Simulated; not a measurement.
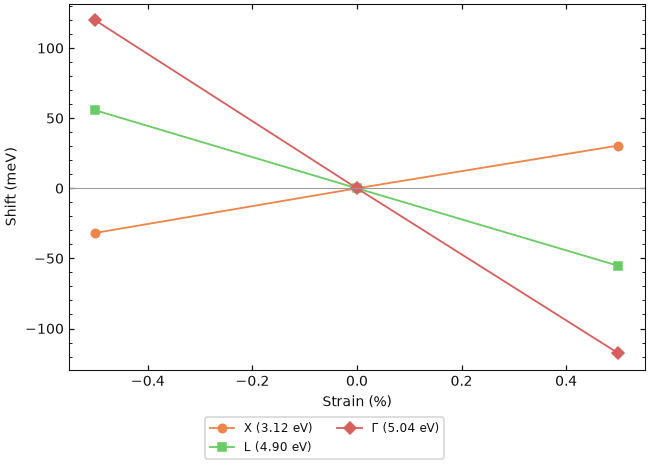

Shifts of the lowest conduction level at the points named, against the centre of the valence top at Γ (unstrained energies in the legend).

System: zincblende BeSe, space group F-43m (No. 216), 2 atoms in the primitive cell, in a cell relaxed beforehand; cubic a = 5.162 Å. Here all lengths are changed by ±0.5 %, and the atoms are carried along without relaxing. Level of theory: r2SCAN, built-in PAW set, no spin polarisation, no spin-orbit coupling, 8×8×8 k mesh, 500 eV cutoff.

Question: How fast does each conduction level move?

Answer: For each 1 % of strain: +62 meV at X, −111 meV at L and −237 meV at Γ. Over dlnV = 3 % that gives deformation potentials of +2.1 eV at X, −3.7 eV at L and −7.9 eV at Γ, against the valence top.

Spin-orbit coupling is left out, which matters for Se. The PAW data sets were made with another functional. LDA, GGA and most meta-GGA functionals understate gaps.

Time and hardware: 3 timed runs behind this (inputs of 2 atoms) needed 3.2 to 3.4 s of wall time each, on one thread of Intel Xeon Platinum 8488C (Sapphire Rapids). The hosts were shared, so the times are rough. The program was a development build.
